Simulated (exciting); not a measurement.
**Energy of Ga along an even scaling of the cell**

System: Ga (I4/mmm, 1 atom in the cell).
Method: Kohn-Sham DFT of a periodic cell, PBEsol, all-electron LAPW+lo, shipped species files, no spin polarisation (exciting sodium).

The 7 runs differ only in the geometry, by an even scaling of the cell at fixed fractional positions. The structure derives from a Materials Project entry.

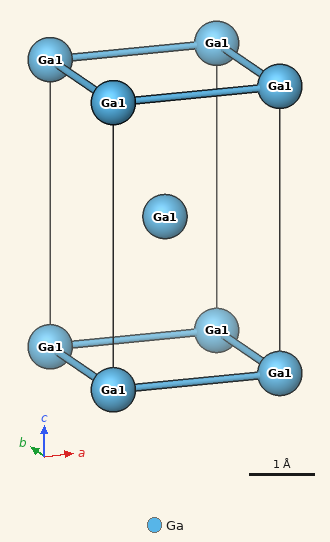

Figure 1. The structure of run 4 (ball-and-stick view of the cell 2 times as large as that of the calculation, set on its symmetry axes, seen slightly off an axis; atoms are numbered from 1 in the order of the input).

**Input of run 4**
```
<input>
  <title>Ga</title>
  <structure speciespath="./" tshift="false">
    <crystal scale="1">
      <basevect>-2.616134427327 2.616134427327 4.367580063692</basevect>
      <basevect>2.616134427327 -2.616134427327 4.367580063692</basevect>
      <basevect>2.616134427327 2.616134427327 -4.367580063692</basevect>
    </crystal>
    <species speciesfile="Ga.xml" rmt="2">
      <atom coord="0.000000000000 0.000000000000 0.000000000000"/>
    </species>
  </structure>
  <groundstate do="fromscratch" ngridk="13 13 13" rgkmax="9" gmaxvr="14" lmaxapw="10" lmaxmat="10" lmaxvr="8" xctype="GGA_PBE_SOL" stype="Fermi Dirac" swidth="0.00183747" nempty="8" ValenceRelativity="iora*" epsengy="1e-05" epspot="1e-05" maxscl="60" tforce="true" outputlevel="normal"/>
</input>
```

Command:
```bash
OMP_NUM_THREADS=1 exciting_smp
```

Lattice vectors (Å) and fractional positions of run 4:
```
  -1.384399    1.384399    2.311224
   1.384399   -1.384399    2.311224
   1.384399    1.384399   -2.311224
Ga  0.000000  0.000000  0.000000
```

Run 5 has the same physical settings and fractional positions; its lattice vectors (Å) are:
```
  -1.393567    1.393567    2.326530
   1.393567   -1.393567    2.326530
   1.393567    1.393567   -2.326530
```

**Results, with one run withheld**

| run | volume per atom (Å³) | free energy per atom, from the lowest run given (meV) |
| --- | --- | --- |
| 1 | 16.655 | 11.79 |
| 2 | 17.010 | 4.56 |
| 3 | 17.364 | 0.73 |
| 4 | 17.718 | 0.00 |
| 5 | 18.073 | ? |
| 6 | 18.427 | 6.25 |
| 7 | 18.781 | 12.55 |

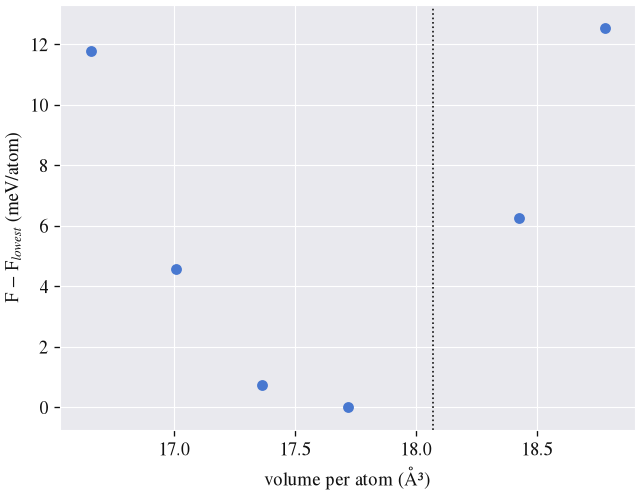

Figure 2. Free energy per atom of the runs given; the dotted line marks run 5.

Fit the runs given and predict run 5.

A cubic polynomial in V^(−2/3) (the Birch–Murnaghan form), fitted to the 6 runs given, misses them by at most 0.03 meV per atom. With x = V^(−2/3) − 0.14761 Å⁻², it reads F = −0.068499 − 2.3479 x + 3.5241e+05 x² + 1.8051e+06 x³ (meV per atom). At run 5 it gives 1.95 meV per atom, and the run itself gives 1.95. The fit has its minimum at 17.632 Å³ per atom, where V d²F/dV² gives 62 GPa. Cell shape and fractional positions are held, so this is the stiffness under even scaling; the relaxed bulk modulus wasn't computed.

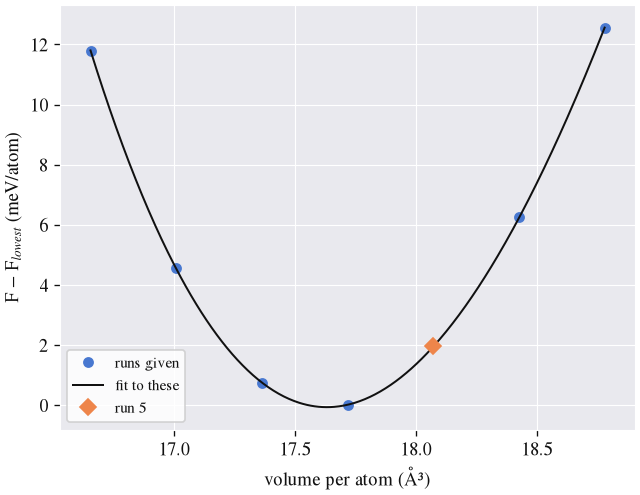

Figure 3. The fit and the withheld run.

**Some lines of the output (run 5)**
```
[...]
 DOS at Fermi energy (states/Ha/cell)       :         9.89098731
 Absolute change in total energy   (target) :  0.149900E-03  ( 0.100000E-04)
 Total energy                               :     -1942.66023959
 Fermi energy                               :         0.24554128
 DOS at Fermi energy (states/Ha/cell)       :         9.89098531
 Absolute change in total energy   (target) :  0.195159E-04  ( 0.100000E-04)
 Total energy                               :     -1942.66024196
 DOS at Fermi energy (states/Ha/cell)       :         9.89098615
 Absolute change in total energy   (target) :  0.237109E-05  ( 0.100000E-04)
 Total energy                               :     -1942.66024119
 DOS at Fermi energy (states/Ha/cell)       :         9.89098660
 Absolute change in total energy   (target) :  0.773400E-06  ( 0.100000E-04)
 Total energy                               :     -1942.66024050
 DOS at Fermi energy (states/Ha/cell)       :         9.89098662
```

Wall time of the runs: PBEsol single point, 1.8 min; PBEsol equation of state (6 runs), 92 s to 2.3 min each. They ran on one thread of Intel Xeon at 2.5 GHz (Skylake/Cascade Lake). Each time covers all that its run computed. The hosts were shared with other jobs, which can slow a run.
